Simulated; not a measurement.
**Geometry relaxation, with input and output: Ta4N5 (part 1 of 2)**

System: Ta4N5 (I4/m, 9 atoms in the cell).
Method: DFT r2SCAN, scalar-relativistic, plane waves, PAW, no spin polarisation.

The structure derives from a Materials Project entry. Figures and captions count atoms from 1; the log counts them from 0 in places.

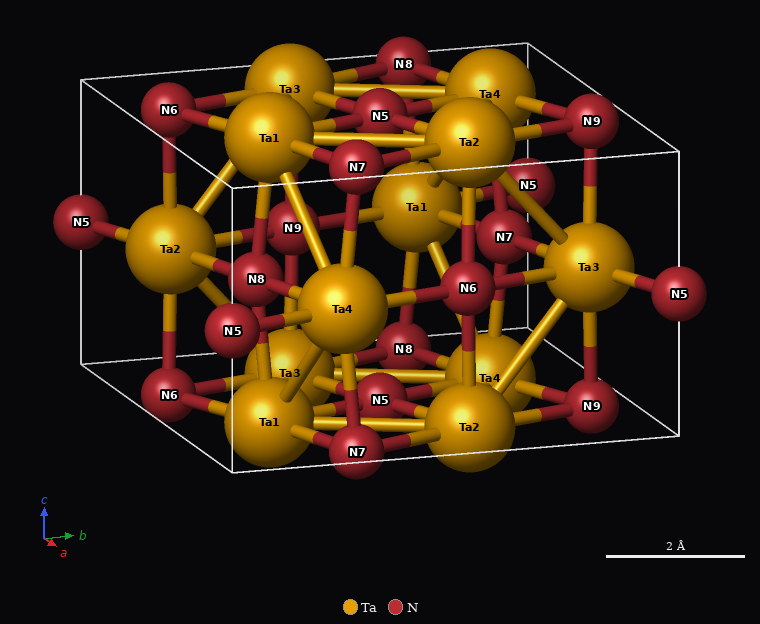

The input geometry (ball-and-stick view of the cell 2 times as large as that of the calculation, set on its symmetry axes, seen slightly off an axis; atoms are numbered from 1 in the order of the input). An atom can appear more than once, as a periodic image.

## Results in brief

| quantity | value |
| --- | --- |
| outcome | converged |
| space group (tolerance 0.01 Å) | I4/m (87) |
| electrons treated | 77 |
| free energy | −41712.7536 eV |
| Fermi energy | 18.251 eV |
| gap on the k-point mesh | none (metallic) |
| pressure | 0.00 GPa |
| final volume | 100.48 Å³ |
| largest force (length of the vector) at the end | 0.001 eV/Å |
| final cell | a = 5.302 Å, b = 5.302 Å, c = 5.302 Å, α = 99.30°, β = 99.30°, γ = 132.58° |
| hardware | 2 threads of Oxide Virtual Turin-like (Zen 5), 32 GiB of memory available, shared host |
| wall time | 5 min (CPU time 9.9 min) |
| peak memory | 1.1 GiB |

## Notes

Spin–orbit coupling is left out, which matters for Ta. The cell holds an odd number of electrons but the run has no spin polarisation.

## Input
```yaml
crystal:
  lattice:
    - [-3.4362702628, 3.4362702628, 2.1374763015]
    - [3.4362702628, -3.4362702628, 2.1374763015]
    - [3.4362702628, 3.4362702628, -2.1374763015]
  atoms:
    - { symbol: Ta, position: [0.78282472, 0.60542174, 0.38824646] }
    - { symbol: Ta, position: [0.39457826, 0.78282472, 0.17740297] }
    - { symbol: Ta, position: [0.60542175, 0.21717528, 0.82259703] }
    - { symbol: Ta, position: [0.21717528, 0.39457825, 0.61175354] }
    - { symbol: "N", position: [0.5, 0.5, 0.0] }
    - { symbol: "N", position: [0.90846657, 0.30903948, 0.21750605] }
    - { symbol: "N", position: [0.69096052, 0.90846657, 0.59942709] }
    - { symbol: "N", position: [0.30903948, 0.09153343, 0.40057291] }
    - { symbol: "N", position: [0.09153343, 0.69096052, 0.78249395] }
basis:
  ecutwfc: 500
kpoints:
  mp_grid: { grid: [10, 10, 10] }
hamiltonian:
  xc: r2scan
scf:
  occupations: { method: gaussian, width: 0.1 }
output:
  forces: true
  stress: true
  eigenvalues: true
  write_density: true
  write_potential: true
  elf: true
  volumetric_format: npy
relax:
  adjacent_minimum: "off"
  f_tol: 0.005
  max_steps: 80
  cell: { stress_tol: 0.05 }
```

Run as:
```bash
dft run input.yaml --threads 2 --pin off --max-ram 5120MiB --backend cpu --events-out ev --progress --plain --runs-dir out
```

## What the program printed
```
Engine: dft, x86_64-unknown-linux-gnu
Pseudopotentials: kind: paw
Pseudopotential: Ta, paw, valence charge 13, recommended cutoff 500 eV (meta_gga), Ta.paw
Pseudopotential: N, paw, valence charge 5, recommended cutoff 500 eV (meta_gga), N.paw
Functional definition: r2SCAN
  parameter k0 = 0.174
  parameter k1 = 0.065
  parameter a1 = 4.9479
  exchange = r2scan_x(k0 = k0, k1 = k1, a1 = a1)
  correlation = r2scan_c
Crystal: 9 atoms, lattice volume = 100.957 Å³
Basis set: ecut = 500 eV, 2567 PW (Γ), exchange–correlation on 160×160×160 points (64 copies of the dense FFT grid, shifted against one another)
Bands: 48, of which v1, the nominal top of the filled ones, is band 39 counted from 1 (38 counted from 0)
Symmetry: 8 space group operations
Space group: I4/m (ITA 87), of the structure as read, at distance tolerance 4.7e-5 Å
k-points: 144 of 1000
Non-local potential: Ta, projectors of the file, l = 0: 3, l = 1: 2, l = 2: 2, l = 3: 1
Non-local potential: N, projectors of the file, l = 0: 2, l = 1: 2, l = 2: 1
PAW form: soft (Blöchl's): semilocal exchange-correlation on the pseudo side does not see the compensation charge
PAW frozen core: Ta, regenerated for the run's functional (the file was generated under x = pbe(κ = 0.804, μ = 0.2195149727645171), c = pbe(β = 0.06672455060314922))
PAW frozen core: N, regenerated for the run's functional (the file was generated under x = pbe(κ = 0.804, μ = 0.2195149727645171), c = pbe(β = 0.06672455060314922))
PAW one-centre angular grid: Ta, 590 points (default); XC on 160 Gauss nodes
PAW one-centre angular grid: N, 302 points (default); XC on 160 Gauss nodes
Initial density: superposition of atomic densities (neutral atoms: chi_scale 0, normalization atom), corrected by the library's trained network
Initial wavefunctions: pseudopotential atomic-orbital guess
Functional: x = r2scan, c = r2scan; τ floored in thin density (d = 2e-4 eV/Å³)
SCF iter   1: F=—  HF=-41712.502098 eV  |F-HF|=—  |Δ(HF+E_count)|=         —  Δρ=1.13e-2  dr2=8.43e-2  dr2_τ=6.30e-1  ethr=1.77e-3  ⟨swp⟩=6.8  Hψ=28593  notcnv=0
preconditioner: auto → LDOS  [metal: Δε(μ)=0.014 eV  Ē_g=10.281 eV  σ=0.100 eV  W_gap=0.08  n_scr=36 (ndim 8)  ℏωp=24.8 eV  f_vac=0.018  D(μ)=1.75/eV (n_scr^D=12)  β→1.0]
SCF iter   2: F=—  HF=-41712.752431 eV  |F-HF|=—  |Δ(HF+E_count)|=   2.50e-1  Δρ=3.95e-3  dr2=1.72e-2  dr2_τ=2.51e-3  ethr=1.09e-4  ⟨swp⟩=2.0  Hψ=13950  notcnv=0  defer=427
SCF iter   3: F=—  HF=-41712.757207 eV  |F-HF|=—  |Δ(HF+E_count)|=   4.78e-3  Δρ=4.91e-3  dr2=3.18e-2  dr2_τ=3.00e-3  ethr=2.23e-5  ⟨swp⟩=3.0  Hψ=11416  notcnv=0  defer=427
SCF iter   4: F=—  HF=-41712.750508 eV  |F-HF|=—  |Δ(HF+E_count)|=   6.70e-3  Δρ=5.26e-4  dr2=2.95e-4  dr2_τ=3.88e-5  ethr=2.23e-5  ⟨swp⟩=2.0  Hψ=9995  notcnv=0  defer=425
SCF iter   5: F=—  HF=-41712.750570 eV  |F-HF|=—  |Δ(HF+E_count)|=   6.18e-5  Δρ=1.41e-4  dr2=1.56e-5  dr2_τ=2.48e-6  ethr=3.83e-7  ⟨swp⟩=2.0  Hψ=10277  notcnv=0  defer=422
SCF iter   6: F=—  HF=-41712.750580 eV  |F-HF|=—  |Δ(HF+E_count)|=   9.75e-6  Δρ=4.34e-5  dr2=1.27e-6  dr2_τ=2.42e-7  ethr=2.03e-8  ⟨swp⟩=2.0  Hψ=9944  notcnv=0  defer=422
SCF iter   7: F=—  HF=-41712.750583 eV  |F-HF|=—  |Δ(HF+E_count)|=   2.99e-6  Δρ=1.39e-5  dr2=1.14e-7  dr2_τ=4.47e-9  ethr=1.64e-9  ⟨swp⟩=2.0  Hψ=11485  notcnv=0  defer=422
SCF iter   8: F=-41712.750583 eV  HF=-41712.750583 eV  |F-HF|=4.93e-9  |Δ(HF+E_count)|=   4.47e-7  Δρ=2.47e-6  dr2=4.98e-9  dr2_τ=3.55e-10  ethr=1.30e-10  ⟨swp⟩=17.0  Hψ=55860  notcnv=0
SCF 1 converged in 8 iterations: F = -41712.750583 eV  dr2 = 4.98e-9
  greatest PAW one-centre occupation: 0.998 electrons in one spin orbital (limit 2), on the Ta atom at site 2 (counted from 0), in its partial waves of l = 0
relax step   1: F+E_penalty+E_count = -41712.75058309 eV  Δ(F+E_penalty+E_count) = +0.000e0 eV  max|allowed force component| = 3.783e-2 eV/Å  Δτ_max = 0.0000 Å  P = -1.445 GPa  Ω = 100.957 Å³  (8 SCF iters, dr2 threshold 1.00e-7 eV, accepted)
Crystal: 9 atoms, lattice volume = 100.283 Å³
Initial density: handed on by an earlier stage of this run
Initial wavefunctions: those handed on with the density
iter 1 solved again at ethr=1.01e-6 eV; its pass at ethr=3.10e-3 eV (dr2=7.77e-4 eV) is discarded
SCF iter   1: F=—  HF=-41712.749089 eV  |F-HF|=—  |Δ(HF+E_count)|=         —  Δρ=8.78e-4  dr2=7.34e-4  dr2_τ=5.66e-3  ethr=1.01e-6  ⟨swp⟩=3.7  Hψ=38346  notcnv=0
preconditioner: auto → LDOS  [metal: Δε(μ)=0.011 eV  Ē_g=10.266 eV  σ=0.100 eV  W_gap=0.06  n_scr=36 (ndim 8)  ℏωp=24.9 eV  f_vac=0.017  D(μ)=1.69/eV (n_scr^D=12)  β→1.0]
SCF iter   2: F=—  HF=-41712.753441 eV  |F-HF|=—  |Δ(HF+E_count)|=   4.35e-3  Δρ=3.55e-4  dr2=1.26e-4  dr2_τ=1.94e-5  ethr=9.53e-7  ⟨swp⟩=2.0  Hψ=11905  notcnv=0
SCF iter   3: F=—  HF=-41712.753433 eV  |F-HF|=—  |Δ(HF+E_count)|=   7.61e-6  Δρ=2.32e-4  dr2=7.30e-5  dr2_τ=6.88e-6  ethr=1.63e-7  ⟨swp⟩=2.0  Hψ=11814  notcnv=0
SCF iter   4: F=—  HF=-41712.753420 eV  |F-HF|=—  |Δ(HF+E_count)|=   1.35e-5  Δρ=4.89e-5  dr2=2.11e-6  dr2_τ=6.32e-7  ethr=9.48e-8  ⟨swp⟩=2.0  Hψ=9820  notcnv=0
SCF iter   5: F=-41712.753420 eV  HF=-41712.753420 eV  |F-HF|=1.10e-7  |Δ(HF+E_count)|=   2.04e-7  Δρ=1.64e-5  dr2=2.25e-7  dr2_τ=8.27e-8  ethr=1.17e-9  ⟨swp⟩=13.3  Hψ=59703  notcnv=0
SCF 2 converged in 5 iterations: F = -41712.753420 eV  dr2 = 2.25e-7
  greatest PAW one-centre occupation: 0.998 electrons in one spin orbital (limit 2), on the Ta atom at site 3 (counted from 0), in its partial waves of l = 0
relax step   2: F+E_penalty+E_count = -41712.75341974 eV  Δ(F+E_penalty+E_count) = -2.837e-3 eV  max|allowed force component| = 2.347e-2 eV/Å  Δτ_max = 0.0035 Å  P = +0.653 GPa  Ω = 100.283 Å³  energy of the carried Pulay correction = +3.091e-4 eV  (5 SCF iters, dr2 threshold 9.00e-7 eV, accepted)
Crystal: 9 atoms, lattice volume = 100.474 Å³
iter 1 solved again at ethr=9.82e-8 eV; its pass at ethr=3.10e-3 eV (dr2=7.56e-5 eV) is discarded
SCF iter   1: F=—  HF=-41712.753415 eV  |F-HF|=—  |Δ(HF+E_count)|=         —  Δρ=2.50e-4  dr2=6.83e-5  dr2_τ=4.81e-4  ethr=9.82e-8  ⟨swp⟩=3.1  Hψ=35154  notcnv=0
preconditioner: auto → LDOS  [metal: Δε(μ)=0.012 eV  Ē_g=10.247 eV  σ=0.100 eV  W_gap=0.07  n_scr=36 (ndim 8)  ℏωp=24.9 eV  f_vac=0.017  D(μ)=1.70/eV (n_scr^D=12)  β→1.0]
SCF iter   2: F=—  HF=-41712.753788 eV  |F-HF|=—  |Δ(HF+E_count)|=   3.73e-4  Δρ=1.18e-4  dr2=2.08e-5  dr2_τ=2.18e-6  ethr=8.87e-8  ⟨swp⟩=2.0  Hψ=11917  notcnv=0
SCF iter   3: F=—  HF=-41712.753783 eV  |F-HF|=—  |Δ(HF+E_count)|=   5.20e-6  Δρ=3.90e-5  dr2=2.53e-6  dr2_τ=1.60e-7  ethr=2.70e-8  ⟨swp⟩=2.0  Hψ=11896  notcnv=0
SCF iter   4: F=-41712.753782 eV  HF=-41712.753782 eV  |F-HF|=8.38e-8  |Δ(HF+E_count)|=   4.85e-7  Δρ=1.28e-5  dr2=1.58e-7  dr2_τ=2.33e-8  ethr=1.17e-9  ⟨swp⟩=12.7  Hψ=58851  notcnv=0
SCF 3 converged in 4 iterations: F = -41712.753782 eV  dr2 = 1.58e-7
relax step   3: F+E_penalty+E_count = -41712.75378206 eV  Δ(F+E_penalty+E_count) = -3.623e-4 eV  max|allowed force component| = 9.813e-3 eV/Å  Δτ_max = 0.0008 Å  P = +0.036 GPa  Ω = 100.474 Å³  energy of the carried Pulay correction = +2.213e-4 eV  (4 SCF iters, dr2 threshold 9.00e-7 eV, accepted)
Crystal: 9 atoms, lattice volume = 100.482 Å³
iter 1 solved again at ethr=2.56e-8 eV; its pass at ethr=3.10e-3 eV (dr2=1.97e-5 eV) is discarded
SCF iter   1: F=—  HF=-41712.753761 eV  |F-HF|=—  |Δ(HF+E_count)|=         —  Δρ=1.35e-4  dr2=2.01e-5  dr2_τ=1.92e-4  ethr=2.56e-8  ⟨swp⟩=2.5  Hψ=31359  notcnv=0
preconditioner: auto → LDOS  [metal: Δε(μ)=0.017 eV  Ē_g=10.248 eV  σ=0.100 eV  W_gap=0.09  n_scr=36 (ndim 8)  ℏωp=24.8 eV  f_vac=0.017  D(μ)=1.69/eV (n_scr^D=12)  β→1.0]
SCF iter   2: F=—  HF=-41712.753795 eV  |F-HF|=—  |Δ(HF+E_count)|=   3.39e-5  Δρ=6.99e-5  dr2=1.26e-5  dr2_τ=5.47e-7  ethr=2.56e-8  ⟨swp⟩=2.0  Hψ=11915  notcnv=0
SCF iter   3: F=—  HF=-41712.753789 eV  |F-HF|=—  |Δ(HF+E_count)|=   6.43e-6  Δρ=2.02e-5  dr2=4.45e-7  dr2_τ=4.74e-8  ethr=1.64e-8  ⟨swp⟩=2.0  Hψ=11602  notcnv=0
SCF iter   4: F=—  HF=-41712.753789 eV  |F-HF|=—  |Δ(HF+E_count)|=   3.49e-7  Δρ=1.20e-5  dr2=1.62e-7  dr2_τ=2.18e-8  ethr=5.78e-10  ⟨swp⟩=2.1  Hψ=10597  notcnv=0
SCF iter   5: F=-41712.753789 eV  HF=-41712.753789 eV  |F-HF|=9.39e-10  |Δ(HF+E_count)|=   2.98e-8  Δρ=2.36e-6  dr2=4.43e-9  dr2_τ=1.50e-9  ethr=1.55e-11  ⟨swp⟩=8.1  Hψ=48955  notcnv=0
SCF 4 converged in 5 iterations: F = -41712.753789 eV  dr2 = 4.43e-9
relax step   4: F+E_penalty+E_count = -41712.75378925 eV  Δ(F+E_penalty+E_count) = -7.193e-6 eV  max|allowed force component| = 8.210e-3 eV/Å  Δτ_max = 0.0013 Å  P = -0.011 GPa  Ω = 100.482 Å³  energy of the carried Pulay correction = +2.176e-4 eV  (5 SCF iters, dr2 threshold 1.19e-8 eV, accepted)
Crystal: 9 atoms, lattice volume = 100.484 Å³
iter 1 solved again at ethr=3.77e-9 eV; its pass at ethr=3.10e-3 eV (dr2=2.90e-6 eV) is discarded
SCF iter   1: F=—  HF=-41712.753788 eV  |F-HF|=—  |Δ(HF+E_count)|=         —  Δρ=7.83e-5  dr2=2.93e-6  dr2_τ=9.53e-5  ethr=3.77e-9  ⟨swp⟩=3.7  Hψ=36701  notcnv=0
preconditioner: auto → LDOS  [metal: Δε(μ)=0.015 eV  Ē_g=10.248 eV  σ=0.100 eV  W_gap=0.08  n_scr=36 (ndim 8)  ℏωp=24.8 eV  f_vac=0.017  D(μ)=1.69/eV (n_scr^D=12)  β→1.0]
SCF iter   2: F=—  HF=-41712.753807 eV  |F-HF|=—  |Δ(HF+E_count)|=   1.95e-5  Δρ=3.35e-5  dr2=1.44e-6  dr2_τ=1.45e-7  ethr=3.77e-9  ⟨swp⟩=2.4  Hψ=14090  notcnv=0
SCF iter   3: F=—  HF=-41712.753807 eV  |F-HF|=—  |Δ(HF+E_count)|=   2.23e-7  Δρ=2.14e-5  dr2=5.23e-7  dr2_τ=5.81e-8  ethr=1.87e-9  ⟨swp⟩=2.1  Hψ=11617  notcnv=0
SCF iter   4: F=—  HF=-41712.753807 eV  |F-HF|=—  |Δ(HF+E_count)|=   7.77e-8  Δρ=5.97e-6  dr2=3.47e-8  dr2_τ=9.00e-9  ethr=6.80e-10  ⟨swp⟩=2.0  Hψ=9831  notcnv=0
SCF iter   5: F=-41712.753807 eV  HF=-41712.753807 eV  |F-HF|=4.37e-11  |Δ(HF+E_count)|=   7.97e-9  Δρ=1.35e-6  dr2=1.13e-9  dr2_τ=1.69e-10  ethr=5.47e-12  ⟨swp⟩=7.1  Hψ=46603  notcnv=0
SCF 5 converged in 5 iterations: F = -41712.753807 eV  dr2 = 1.13e-9
relax step   5: F+E_penalty+E_count = -41712.75380699 eV  Δ(F+E_penalty+E_count) = -1.774e-5 eV  max|allowed force component| = 1.095e-3 eV/Å  Δτ_max = 0.0007 Å  P = -0.000 GPa  Ω = 100.484 Å³  energy of the carried Pulay correction = +2.168e-4 eV  (5 SCF iters, dr2 threshold 4.21e-9 eV, accepted)
Initial wavefunctions: pseudopotential atomic-orbital guess (no wavefunctions were taken with the density)
iter 1 solved again at ethr=4.03e-8 eV; its pass at ethr=3.10e-3 eV (dr2=3.10e-5 eV) is discarded
SCF iter   1: F=—  HF=-41712.753602 eV  |F-HF|=—  |Δ(HF+E_count)|=         —  Δρ=1.21e-5  dr2=1.59e-8  dr2_τ=1.13e-7  ethr=4.03e-8  ⟨swp⟩=5.0  Hψ=52704  notcnv=0
SCF iter   2: F=—  HF=-41712.753602 eV  |F-HF|=—  |Δ(HF+E_count)|=   2.06e-7  Δρ=1.46e-6  dr2=1.64e-9  dr2_τ=2.24e-10  ethr=2.07e-11  ⟨swp⟩=3.0  Hψ=14819  notcnv=0
SCF iter   3: F=—  HF=-41712.753602 eV  |F-HF|=—  |Δ(HF+E_count)|=  5.82e-11  Δρ=9.20e-7  dr2=9.01e-10  dr2_τ=1.51e-10  ethr=2.13e-12  ⟨swp⟩=2.1  Hψ=12091  notcnv=0
SCF iter   4: F=—  HF=-41712.753602 eV  |F-HF|=—  |Δ(HF+E_count)|=  1.89e-10  Δρ=3.35e-7  dr2=1.27e-10  dr2_τ=1.01e-11  ethr=1.17e-12  ⟨swp⟩=2.0  Hψ=9774  notcnv=0
SCF iter   5: F=-41712.753602 eV  HF=-41712.753602 eV  |F-HF|=1.46e-11  |Δ(HF+E_count)|=  3.64e-11  Δρ=8.16e-8  dr2=5.82e-12  dr2_τ=5.50e-13  ethr=1.00e-12  ⟨swp⟩=9.0  Hψ=37877  notcnv=0
SCF 6 converged in 5 iterations: F = -41712.753602 eV  dr2 = 5.82e-12
relax step   6: F+E_penalty+E_count = -41712.75360217 eV  Δ(F+E_penalty+E_count) = +2.048e-4 eV  max|allowed force component| = 1.079e-3 eV/Å  Δτ_max = 0.0000 Å  P = -0.000 GPa  Ω = 100.484 Å³  stress off target by 1.98e-3 GPa  SCF on the basis re-selected at this cell (its energy is not comparable with the rows above)  (5 SCF iters)
```

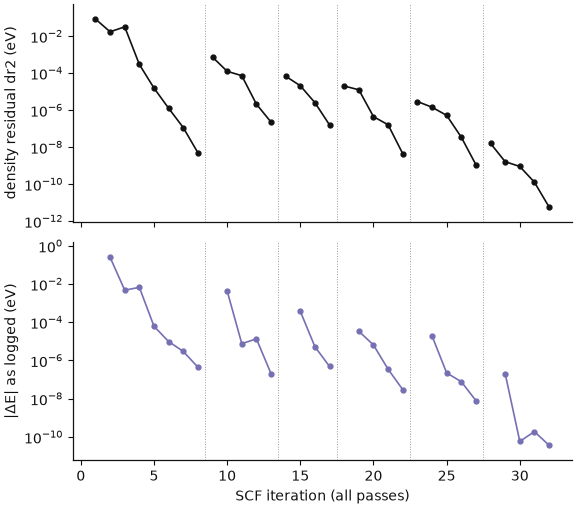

Convergence of the self-consistent field: density residual dr2 and size of the energy change against the SCF iteration. The dotted lines part the SCF passes of the relaxation: geometry steps, rejected trials and re-solves on a re-selected basis. The 6 passes take 4 to 8 iterations each, 32 in all.
